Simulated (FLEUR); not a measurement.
## Energy of CdSe along an even scaling of the cell

System: CdSe (P6₃mc, 4 atoms in the cell).
Method: Kohn-Sham DFT of a periodic cell, PZ, all-electron, no spin polarisation (FLEUR MaX-R8.1 (patched build s14)).

The 5 runs differ only in the geometry, by an even scaling of the cell at fixed fractional positions. The structure derives from an entry of the Crystallography Open Database.

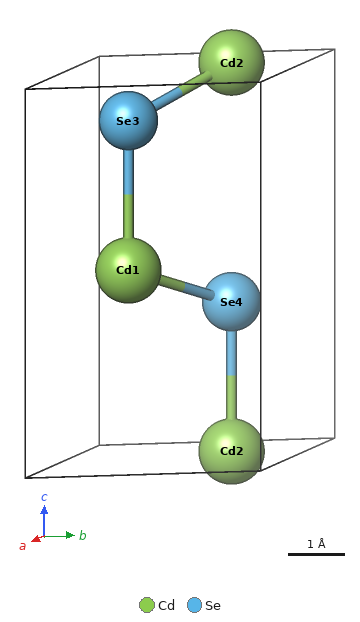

Figure 1. The structure of run 3 (ball-and-stick view of the cell of the calculation, seen slightly off an axis; atoms are numbered from 1 in the order of the input).

**Input of run 3**
```
<?xml version="1.0" encoding="UTF-8" standalone="no"?>
<fleurInput fleurInputVersion="0.39">
   <comment>
      CdSe                                                                                                
   </comment>
   <calculationSetup>
      <cutoffs Kmax="4.07" Gmax="12.6" GmaxXC="12.6" numbands="0"/>
      <scfLoop itmax="60" minDistance="0.00001" maxIterBroyd="15" imix="Anderson" alpha="0.05" precondParam="0.0" spinf="2.0"/>
      <coreElectrons ctail="T" frcor="F" kcrel="0" coretail_lmax="0"/>
      <xcFunctional name="pz" relativisticCorrections="F"/>
      <magnetism jspins="1"/>
      <soc l_soc="F" theta="0.0" phi="0.0" spav="F"/>
      <expertModes spex="0" secvar="F"/>
      <geometryOptimization l_f="F" forcealpha="1.0" forcemix="BFGS" epsdisp="0.00001" epsforce="0.00001"/>
      <ldaU l_linMix="F" mixParam="0.05" spinf="1.0"/>
   </calculationSetup>
   <cell>
      <bzIntegration valenceElectrons="72.0" mode="hist" fermiSmearingEnergy="0.00183747">
         <kPointListSelection listName="default-1"/>
         <!-- k-points included here -->
         <xi:include xmlns:xi="http://www.w3.org/2001/XInclude" href="kpts.xml"> </xi:include>
      </bzIntegration>
      <!-- symmetry operations included here -->
      <xi:include xmlns:xi="http://www.w3.org/2001/XInclude" href="sym.xml"> </xi:include>
      <bulkLattice scale="1.0000000000">
         <bravaisMatrix>
            <row-1>    8.1258223357799988     0.0000000000000000     0.0000000000000000</row-1>
            <row-2>   -4.0629111678899994     7.0371685694753445     0.0000000000000000</row-2>
            <row-3>    0.0000000000000000     0.0000000000000000    13.2658773946919979</row-3>
         </bravaisMatrix>
      </bulkLattice>
   </cell>
   <atomSpecies>
      <species name="Cadmium (Cd)" element="Cd" atomicNumber="48">
         <mtSphere radius="2.4" gridPoints="817" logIncrement="0.016"/>
         <atomicCutoffs lmax="10" lnonsphr="8"/>
         <electronConfig flipSpins="F">
            <coreConfig>(1s1/2) (2s1/2) (2p1/2) (2p3/2) (3s1/2) (3p1/2) (3p3/2) (3d3/2) (3d5/2)</coreConfig>
            <valenceConfig>(4s1/2) (4p1/2) (4p3/2) (5s1/2) (4d3/2) (4d5/2)</valenceConfig>
         </electronConfig>
         <energyParameters s="5" p="5" d="4" f="4"/>
         <lo type="SCLO" l="0" n="4" eDeriv="0"/>
         <lo type="SCLO" l="1" n="4" eDeriv="0"/>
         <lo type="SCLO" l="1" n="4" eDeriv="1"/>
         <lo type="SCLO" l="2" n="4" eDeriv="2"/>
         <lo type="SCLO" l="3" n="4" eDeriv="2"/>
      </species>
      <species name="Selenium (Se)" element="Se" atomicNumber="34">
         <mtSphere radius="2.04" gridPoints="695" logIncrement="0.018"/>
         <atomicCutoffs lmax="8" lnonsphr="6"/>
         <electronConfig flipSpins="F">
            <coreConfig>(1s1/2) (2s1/2) (2p1/2) (2p3/2) (3s1/2) (3p1/2) (3p3/2)</coreConfig>
            <valenceConfig>(3d3/2) (3d5/2) (4s1/2) (4p1/2) (4p3/2)</valenceConfig>
            <stateOccupation state="(4p1/2)" spinUp="0.666667" spinDown="0.666667"/>
            <stateOccupation state="(4p3/2)" spinUp="1.333333" spinDown="1.333333"/>
         </electronConfig>
         <energyParameters s="4" p="4" d="4" f="4"/>
         <lo type="SCLO" l="2" n="3" eDeriv="0"/>
         <lo type="SCLO" l="0" n="4" eDeriv="2"/>
         <lo type="SCLO" l="1" n="4" eDeriv="2"/>
         <lo type="SCLO" l="3" n="4" eDeriv="2"/>
      </species>
   </atomSpecies>
   <atomGroups>
      <atomGroup species="Cadmium (Cd)">
         <relPos label="                   1">-1.000/3.000 1.000/3.000 1.000/2.000</relPos>
         <relPos label="                   2">1.000/3.000 -1.000/3.000 .0000000000</relPos>
         <force calculate="T" relaxXYZ="TTT"/>
      </atomGroup>
      <atomGroup species="Selenium (Se)">
         <relPos label="                   3">-1.000/3.000 1.000/3.000 -.1150000000</relPos>
         <relPos label="                   4">1.000/3.000 -1.000/3.000 .3850000000</relPos>
         <force calculate="T" relaxXYZ="TTT"/>
      </atomGroup>
   </atomGroups>
   <output dos="F" band="F" slice="F">
      <checks vchk="F" cdinf="F"/>
      <bandDOS minEnergy="-.5*Htr" maxEnergy="0.5*Htr" sigma="0.015" storeEVData="T"/>
      <vacuumDOS vacdos="F" integ="F" star="F" nstars="0" locx1="0.0" locy1="0.0" locx2="0.0" locy2="0.0" nstm="0" tworkf="0.0"/>
      <unfoldingBand unfoldBand="F" supercellX="1" supercellY="1" supercellZ="1"/>
      <plotting iplot="0" polar="F">
         <plot TwoD="T" vec1="  1.0  0.0  0.0" vec2="  0.0  1.0  0.0" vec3="  0.0  0.0  1.0" zero="  0.0  0.0  0.0" file="plot"/>
      </plotting>
      <chargeDensitySlicing numkpt="0" minEigenval="0.0" maxEigenval="0.0" nnne="0" pallst="F"/>
      <specialOutput eonly="F"/>
      <magneticCircularDichroism mcd="F" energyLo="-10.0" energyUp="0.0"/>
   </output>
  <!-- We include the file relax.xml here to enable relaxations (see documentation) -->
  <xi:include xmlns:xi="http://www.w3.org/2001/XInclude" href="relax.xml"> <xi:fallback/> </xi:include>
</fleurInput>
```

Command:
```bash
inpgen -f crystal.txt -profile fastHighL; fleur
```

Run 2 has the same physical settings and fractional positions; its lattice vectors (Å) are:
```
   4.241885    0.000000    0.000000
  -2.120942    3.673580    0.000000
   0.000000    0.000000    6.925124
```

**Results, with one run withheld**

```tsv
run	volume per atom (Å³)	free energy per atom, from the lowest run given (meV)	gap on the mesh (eV)
1	26.416	0.00	0.55
2	26.978	?	?
3	28.102	1.47	0.43
4	29.227	20.61	0.35
5	29.789	34.20	0.31
```

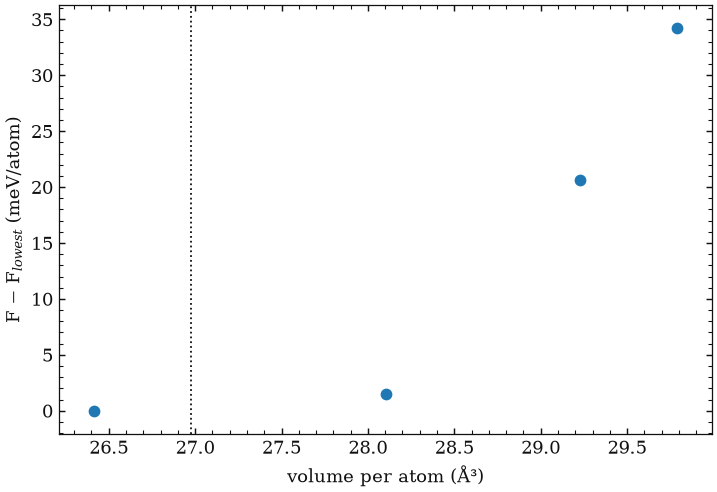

Figure 2. Free energy per atom of the runs given; the dotted line marks run 2.

What should run 2 give?

A quadratic polynomial in V^(−2/3) (the Birch–Murnaghan form), fitted to the 4 runs given, misses them by at most 0.14 meV per atom. With x = V^(−2/3) − 0.10760 Å⁻², it reads F = 4.3846 − 5356.1 x + 8.7522e+05 x² (meV per atom). At run 2 it gives −3.58 meV per atom, and the run itself gives −3.64. The fit has its minimum at 27.165 Å³ per atom, where V d²F/dV² gives 56.2 GPa. Cell shape and fractional positions are held, so this is the stiffness under even scaling; the relaxed bulk modulus wasn't computed. The gap on the mesh goes, without turning, from 0.55 eV in run 1 to 0.31 eV in run 5; run 2 has 0.51 eV. These are gaps of this functional on this mesh, which can miss the band edges; they aren't the measured gap.

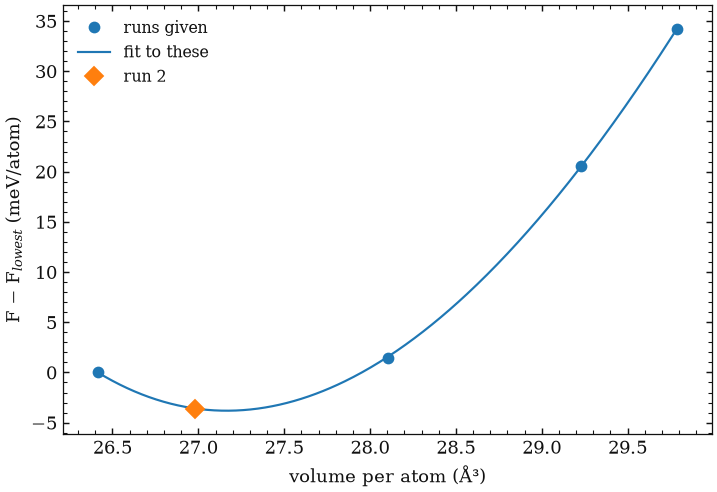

Figure 3. The fit and the withheld run.

**Output (run 2)**
```
Welcome to FLEUR        (www.flapw.de)
      MaX-Release 8.1          (www.max-centre.eu)

 ========== k-point set info ==========
 Selected k-point list: default-1
 k-point list type: mesh
 7 x 7 x 4
 Number of k points: 24

 ------------Calculation Setup---------------------------
 Number of OMP-threads    :            1
 Number of basis functions:          980
 Approximate size of matrices (H+S) per k-point:         0.029 GB
 --------------------------------------------------------

 Iteration:     1   Distance:       6.22455286 me/bohr^3

 Iteration:     2   Distance:       5.61642978 me/bohr^3

 Iteration:     3   Distance:       3.24299395 me/bohr^3

 Iteration:     4   Distance:       1.06779620 me/bohr^3

 Iteration:     5   Distance:       0.83986802 me/bohr^3

 Iteration:     6   Distance:       0.16468340 me/bohr^3

 Iteration:     7   Distance:       0.07408678 me/bohr^3

 Iteration:     8   Distance:       0.04991855 me/bohr^3

 Iteration:     9   Distance:       0.00499733 me/bohr^3

 Iteration:    10   Distance:       0.00503238 me/bohr^3

 Iteration:    11   Distance:       0.00088847 me/bohr^3

 Iteration:    12   Distance:       0.00035571 me/bohr^3

 Iteration:    13   Distance:       0.00027927 me/bohr^3

 Iteration:    14   Distance:       0.00005522 me/bohr^3

 Iteration:    15   Distance:       0.00001188 me/bohr^3

 Iteration:    16   Distance:       0.00001013 me/bohr^3

 Iteration:    17   Distance:       0.00000337 me/bohr^3

 ********************************************************************
 Run finished successfully
 Stop message:
   all done
 ********************************************************************
```

Run times: 5 timed runs behind this (PZ equation of state; inputs of 4 atoms) took 2.4 to 3.5 min of wall time each (median 3.1 min), on one thread of Intel Xeon 6975P-C (Granite Rapids). The hosts were shared, so the times are rough.
